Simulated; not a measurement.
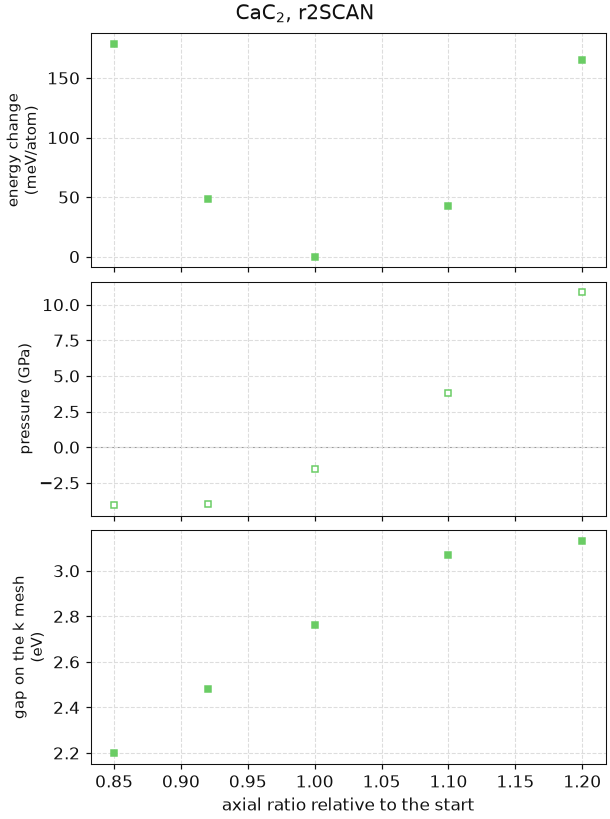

The plot gives the computed energy change, pressure and gap on the k mesh against relative axial ratio for CaC₂, space group Immm (No. 71).

Structure:
```yaml
crystal:
  lattice:
    - [-1.89488, 2.44326, 2.68013]
    - [1.89488, -2.44326, 2.68013]
    - [1.89488, 2.44326, -2.68013]
  atoms:
    - { symbol: Ca, position: [0.00000, 0.00000, 0.00000] }
    - { symbol: C, position: [0.37124, 0.50000, 0.87124] }
    - { symbol: C, position: [0.62876, 0.50000, 0.12876] }
```

Method: deformation of a crystal at fixed volume, lengths along the axis scaled against those across it, fractional coordinates fixed, by plane-wave density functional theory with PAW datasets, free energies less that of the undisturbed cell, pressure positive in compression; scalar-relativistic. Level: r2SCAN, no spin polarisation.

wave cutoff 500 eV; k mesh 8×8×8; occupations Gaussian; smearing width 0.05 eV; k shift (0, 0, 0) (mesh steps); start as given; path axial; axis direction (0, 0, 1) (Cartesian unit vector).

> Where is the energy change lowest, and are there other minima?

The lowest computed point is at relative axial ratio 1.00 (0 meV/atom), and no other minimum shows among the points.

> Read off the course of the pressure.

It rises from −4.1 GPa at relative axial ratio 0.85 to 10.9 GPa at 1.20, and changes sign near 1.03.

> Does the gap close anywhere in the range?

It stays open and runs from 2.198 eV at relative axial ratio 0.85 to 3.132 eV at 1.20.

Keep in mind: reference crystal is not relaxed; shape and atomic fractions are frozen while scaling, which makes layered, chain and framework solids too stiff.

Cost: 5 of the runs behind this (r2SCAN single point; inputs of 3 atoms) needed 7.3 to 7.9 s of wall time each (median 7.8 s), on one thread (processor not recorded). The program was a development build.
